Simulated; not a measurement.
# Run report: CaTl3, single-point calculation

CaTl3 (Pm-3m, 4 atoms in the cell), computed with DFT PBE, scalar-relativistic, plane waves, PAW, no spin polarisation.

The structure derives from an entry of the Crystallography Open Database. It belongs to a series of runs on one base structure; here: volume × 0.88.

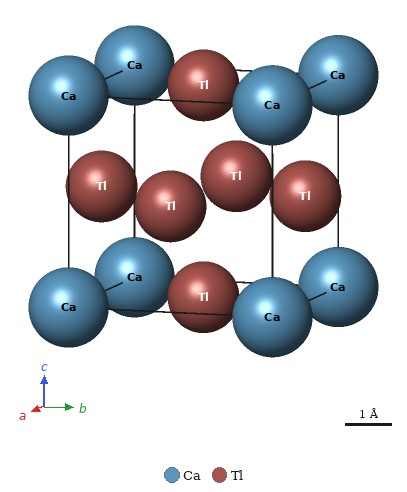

**Figure 1.** The structure (spheres-only view of the cell of the calculation, seen slightly off an axis).

**Summary**

- outcome: converged
- space group (tolerance 0.01 Å): Pm-3m (221)
- electrons treated: 49
- free energy: −36150.0560 eV
- Fermi energy: 11.323 eV
- gap on the k-point mesh: none (metallic)
- pressure: 5.46 GPa
- largest force (length of the vector): under 0.001 eV/Å
- hardware: 1 thread of Arm Neoverse V1, 24 GiB of memory available, shared host
- wall time: 11 s
- peak memory: 0.41 GiB

Spin–orbit coupling is left out, which matters for Tl. The cell is under a pressure of 5.5 GPa at this level, so it is not at its volume of zero pressure.

**Input**
```yaml
crystal:
  lattice:
    - [4.6844282483, 0.0, 0.0]
    - [0.0, 4.6844282483, 0.0]
    - [0.0, 0.0, 4.6844282483]
  atoms:
    - { symbol: Ca, position: [0.0, 0.0, 0.0] }
    - { symbol: Tl, position: [0.0, 0.5, 0.5] }
    - { symbol: Tl, position: [0.5, 0.0, 0.5] }
    - { symbol: Tl, position: [0.5, 0.5, 0.0] }
basis:
  ecutwfc: 420
kpoints:
  mp_grid: { grid: [10, 10, 10] }
hamiltonian:
  xc: pbe
scf:
  occupations: { method: gaussian, width: 0.1 }
output:
  forces: true
  stress: true
  eigenvalues: true
  write_density: true
  write_potential: true
  elf: true
  volumetric_format: npy
```

Launch command:
```bash
dft run input.yaml --threads 1 --pin off --max-ram 2560MiB --backend cpu --events-out ev --progress --plain --runs-dir out
```

**What the program printed**
```
Engine: dft, aarch64-unknown-linux-gnu
Pseudopotentials: kind: paw
Pseudopotential: Ca, paw, valence charge 10, recommended cutoff 420 eV (normal), Ca.paw
Pseudopotential: Tl, paw, valence charge 13, recommended cutoff 420 eV (normal), Tl.paw
Functional definition: PBE
  parameter kappa = 0.804
  parameter beta = 0.06672455060314922
  exchange = pbe_x(kappa = kappa, mu = beta*pi^2/3)
  correlation = pbe_c(beta = beta)
Crystal: 4 atoms, lattice volume = 102.794 Å³
Basis set: ecut = 420 eV, 2007 PW (Γ), exchange–correlation on 64×64×64 points (8 copies of the dense FFT grid, shifted against one another)
Bands: 30, of which v1, the nominal top of the filled ones, is band 25 counted from 1 (24 counted from 0)
Symmetry: 48 space group operations
Space group: Pm-3m (ITA 221), of the structure as read, at distance tolerance 4.7e-5 Å
k-points: 56 of 1000
Non-local potential: Ca, projectors of the file, l = 0: 3, l = 1: 2, l = 2: 2
Non-local potential: Tl, projectors of the file, l = 0: 2, l = 1: 2, l = 2: 2, l = 3: 1
PAW form: soft (Blöchl's): semilocal exchange-correlation on the pseudo side does not see the compensation charge
PAW one-centre angular grid: Ca, 110 points (default); XC on 64 Gauss nodes
PAW one-centre angular grid: Tl, 590 points (default); XC on 64 Gauss nodes
Initial density: superposition of atomic densities (neutral atoms: chi_scale 0, normalization atom), corrected by the library's trained network
Initial wavefunctions: pseudopotential atomic-orbital guess
Functional: x = pbe(κ = 0.804, μ = 0.2195149727645171), c = pbe(β = 0.06672455060314922)
SCF iter   1: F=—  HF=-36150.056068 eV  |F-HF|=—  |Δ(HF+E_count)|=         —  Δρ=1.76e-3  dr2=5.54e-3  ethr=1.77e-3  ⟨swp⟩=7.6  Hψ=7741  notcnv=0
preconditioner: auto → Kerker (q_TF=auto, 2.411 Å⁻¹)  [metal: Δε(μ)=0.086 eV  Ē_g=13.586 eV  σ=0.100 eV  W_gap=0.46  n_scr=26 (ndim 8)  ℏωp=25.1 eV  f_vac=0.000  D(μ)=1.77/eV (n_scr^D=6)]
SCF iter   2: F=—  HF=-36150.056708 eV  |F-HF|=—  |Δ(HF+E_count)|=   6.40e-4  Δρ=1.20e-3  dr2=2.91e-3  ethr=1.13e-5  ⟨swp⟩=2.7  Hψ=3320  notcnv=0
SCF iter   3: F=—  HF=-36150.056039 eV  |F-HF|=—  |Δ(HF+E_count)|=   6.69e-4  Δρ=3.32e-4  dr2=2.23e-4  ethr=5.93e-6  ⟨swp⟩=2.0  Hψ=1968  notcnv=0
SCF iter   4: F=—  HF=-36150.055975 eV  |F-HF|=—  |Δ(HF+E_count)|=   6.41e-5  Δρ=9.49e-5  dr2=8.31e-6  ethr=4.56e-7  ⟨swp⟩=2.9  Hψ=2961  notcnv=0
SCF iter   5: F=—  HF=-36150.055957 eV  |F-HF|=—  |Δ(HF+E_count)|=   1.77e-5  Δρ=3.49e-5  dr2=1.30e-6  ethr=1.70e-8  ⟨swp⟩=3.0  Hψ=3044  notcnv=0
SCF iter   6: F=—  HF=-36150.055958 eV  |F-HF|=—  |Δ(HF+E_count)|=   6.80e-7  Δρ=8.29e-6  dr2=1.10e-7  ethr=2.65e-9  ⟨swp⟩=2.0  Hψ=1945  notcnv=0
SCF iter   7: F=-36150.055958 eV  HF=-36150.055958 eV  |F-HF|=3.65e-9  |Δ(HF+E_count)|=   3.77e-8  Δρ=2.18e-6  dr2=1.08e-8  ethr=2.04e-10  ⟨swp⟩=10.0  Hψ=10527  notcnv=0
SCF 1 converged in 7 iterations: F = -36150.055958 eV  dr2 = 1.08e-8
  greatest PAW one-centre occupation: 0.995 electrons in one spin orbital (limit 2), on the Ca atom at site 0 (counted from 0), in its partial waves of l = 0
SCF converged after 7 iterations
Free energy (F): -36150.055958 eV
Harris-Foulkes:  -36150.055958 eV  (|F-HF|=3.65e-9)
Internal energy: -36150.047316 eV  (E = F + TS)
E sigma→0 (E₀):  -36150.051637 eV
Entropy (-TS):   -0.008642 eV (-2.160 meV/atom)
Fermi energy:    11.322511 eV
--- Per-component energies (eV) ---
  E_band       = -54.562836
  E_kinetic    = 1286.123434
  E_local      = -3157.492200  (includes V_loc(G=0)·N_el)
  E_nonlocal   = 1014.144292
  E_hartree    = 1145.449110
  E_xc         = -831.230048
  E_vxc        = -600.712495  (∫ρ·V_xc dr)
  E_paw        = -31353.812483  (= ΣΔE_a)
  E_vpaw       = -887.523695  (= ΣTr[D̂ρ^β])
  E_aug_tail   = 0.000094  (compensation charges beyond the density's cutoff)
  E_ewald      = -4253.229516
  E_smearing   = -0.008642  (= −TS)
  E_closure    = -0.000000  (closes the sum)
  Σ components = -36150.055958   (vs F -36150.055958, Δ=0.00e0)
--- Forces (eV/Å), atoms counted from 1 ---
  atom   1  Ca    -0.00000000    -0.00000000     0.00000000
  atom   2  Tl     0.00000000    -0.00000000    -0.00000000
  atom   3  Tl     0.00000000    -0.00000000    -0.00000000
  atom   4  Tl     0.00000000    -0.00000000     0.00000000
  max |Σ_I F_I| component: 7.70e-29 eV/Å
--- Stress (GPa, compression-positive) ---
        5.455205       0.000000       0.000000
        0.000000       5.455205       0.000000
        0.000000       0.000000       5.455205
  P = ⅓ Tr σ = 5.4552 GPa (54.552 kbar)
--- Band table (eV; the first three rows and the last of 56) ---
  k-point 0: bands = ["-30.0164", "-11.0647", "-11.0647", "-11.0647", "-0.7989", "-0.7746", "-0.7746", "-0.7746", "-0.5522", "-0.5522", "-0.2109", "-0.2109", "-0.2109", "0.0121", "0.0121", "0.1929", "0.2989", "0.2989", "0.2989", "1.3206", "7.6263", "7.6263", "9.9014", "9.9014", "9.9014", "14.5407", "14.5407", "14.5407", "14.7915", "14.7915"]
  k-point 1: bands = ["-30.0163", "-11.0668", "-11.0649", "-11.0649", "-0.7799", "-0.7691", "-0.7541", "-0.7541", "-0.5457", "-0.5341", "-0.2167", "-0.2097", "-0.2097", "-0.0020", "0.0125", "0.1796", "0.2683", "0.2683", "0.2989", "1.3949", "7.1166", "7.6593", "9.9659", "9.9659", "10.3546", "14.0003", "14.2486", "14.2486", "14.5367", "14.8126"]
  k-point 2: bands = ["-30.0162", "-11.0722", "-11.0653", "-11.0653", "-0.7540", "-0.7267", "-0.6938", "-0.6938", "-0.5284", "-0.4825", "-0.2326", "-0.2073", "-0.2073", "-0.0441", "0.0133", "0.1412", "0.1824", "0.1824", "0.2990", "1.6184", "6.1553", "7.7531", "10.1426", "10.1426", "11.1460", "13.0236", "13.8048", "13.8048", "14.5261", "14.8496"]
  k-point 55: bands = ["-30.0151", "-11.0765", "-11.0765", "-11.0765", "-0.6402", "-0.6402", "-0.6402", "-0.6368", "-0.4590", "-0.4590", "-0.4590", "-0.1358", "-0.1358", "-0.1358", "-0.1183", "-0.1183", "0.2156", "0.2156", "0.2156", "5.6473", "5.6473", "5.6473", "7.9641", "8.9991", "8.9991", "8.9991", "14.0213", "15.0416", "15.0416", "15.6437"]
```

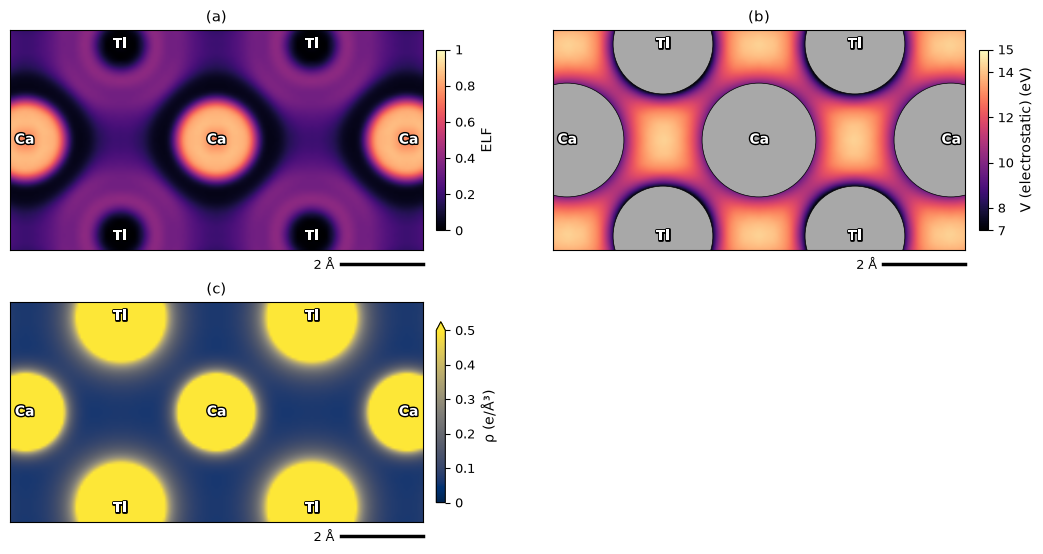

**Figure 2.** (a) electron localisation function; (b) electrostatic potential (local pseudopotential plus Hartree) felt by an electron; (c) valence pseudo-density on the (010) plane of the conventional cell. Grey discs, where drawn, cover atomic cores. The section cuts through Ca and Tl sites. Ca–Tl (3.31 Å): ρ at the midpoint is about 0.11 e/Å³, with its minimum of 0.09 e/Å³ about 1.4 Å from Ca; the ELF is about 0.25 at the midpoint and 0.05 at its lowest between the atoms; no localised pair between them. Away from the nuclei the density in this plane falls to 0.06 e/Å³ at its lowest. The strong features right at Ca lie inside the PAW spheres (semicore, d or f shells) and say nothing about bonding. Outside the cores the potential energy rises away from the atoms and is highest about 2.3 Å from the nearest atoms; outside the discs it spans about 7 eV, and its zero is arbitrary. In a PAW calculation such maps are meaningful between the atoms, not at the nuclei.

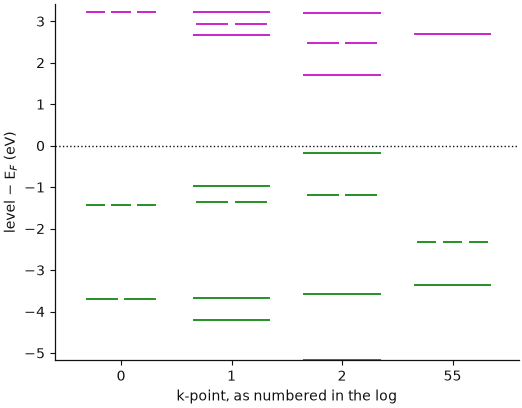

**Figure 3.** Kohn–Sham levels near the Fermi level (dotted) at the few k-points that the log prints; levels within 0.02 eV of each other stand side by side. The system is metallic on the full mesh.
